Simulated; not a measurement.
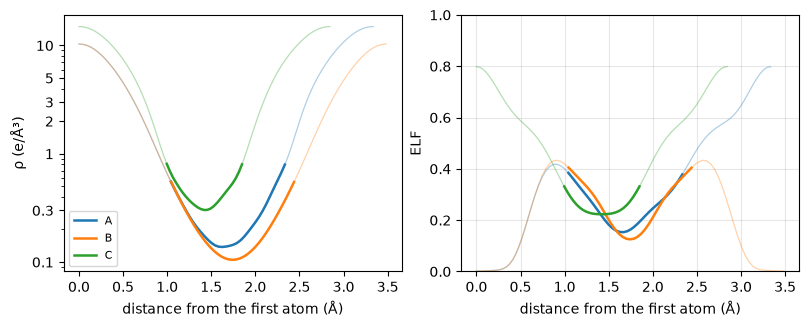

Figure 1: PbAu$_{2}$. Valence pseudo-density and electron localisation function along straight lines between neighbouring atoms. Thin, pale parts lie inside the atomic spheres.

Space group Fd-3m.

Computed with DFT r2SCAN, scalar-relativistic, plane waves, PAW.

The density is the valence pseudo-density of a PAW calculation; it isn't the true density close to the nuclei.

> Which curve belongs to which contact (Au–Au, Pb–Au and Pb–Pb)? The first atom named is at distance zero.

Curve A: Pb–Au (3.34 Å): ρ at the midpoint is about 0.14 e/Å³; the ELF is about 0.15 at the midpoint: no localised pair shows between them. Curve B: Pb–Pb (3.48 Å): the density is about 0.1 e/Å³ at the midpoint; the ELF is about 0.15 at the midpoint (no shared electron pair shows on this line). Curve C: Au–Au (2.84 Å): ρ at the midpoint is about 0.3 e/Å³; the ELF is about 0.20 at the midpoint (no localised pair shows between them).

A run of the r2SCAN cell relaxation behind this (6 atoms in its input) needed 3.2 min of wall time on one thread of Arm Neoverse V1. The host was shared with other jobs. The program was a development build.
